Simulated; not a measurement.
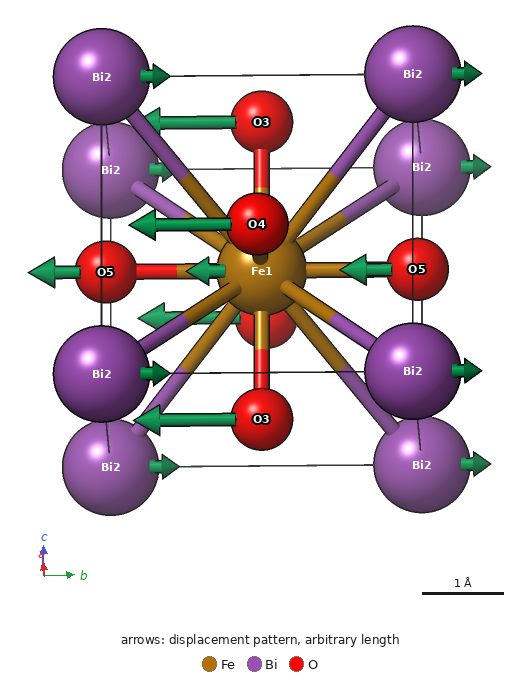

Normal modes of solid FeBiO$_{3}$, space group Pm-3m (No. 221), at the zone centre. The optical levels lie at 155i (×3), 185 (×3), 287 (×3), 574 (×3) cm⁻¹. One mode is drawn. The green arrows are the displacements of the atoms (eigenvector over the root of the mass), of arbitrary overall length and sign. Style: ball-and-stick. Shown: the conventional cell, from a free direction. Lengths and directions refer to the drawn axes.

Computed with DFT PBE, scalar-relativistic, plane waves, PAW. Settings: plane-wave cutoff 420 eV; k-point mesh 12 × 12 × 12; occupations gaussian; smearing width 0.2 eV; collinear spin.

The frequencies depend somewhat on the k-mesh and the smearing.

### Which of these frequencies is the drawn mode's?

The level at 155i cm⁻¹. This is the T₁u mode (triply degenerate; one member of the set is drawn), the lowest optical level, infrared-active by symmetry. All motion is along b; the kinetic energy is shared as O 58 %, Bi 29 %, Fe 13 %. In this calculation the crystal has no gap, so free carriers would screen its infrared response. The frequency is imaginary, so the structure is unstable against this distortion. Freezing in the drawn pattern lowers the space group from Pm-3m to P4mm (No. 99).

Cost: the PBE phonon run behind this took 4.6 min (wall time) on 2 threads of Intel Xeon Platinum 8488C (Sapphire Rapids), with a peak memory of 4.4 GiB. Command: `dft run input.yaml --threads 2 --pin off --max-ram 7168MiB --backend cpu --events-out ev --progress --plain --runs-dir out`. The host was shared with other jobs. The program was a development build.
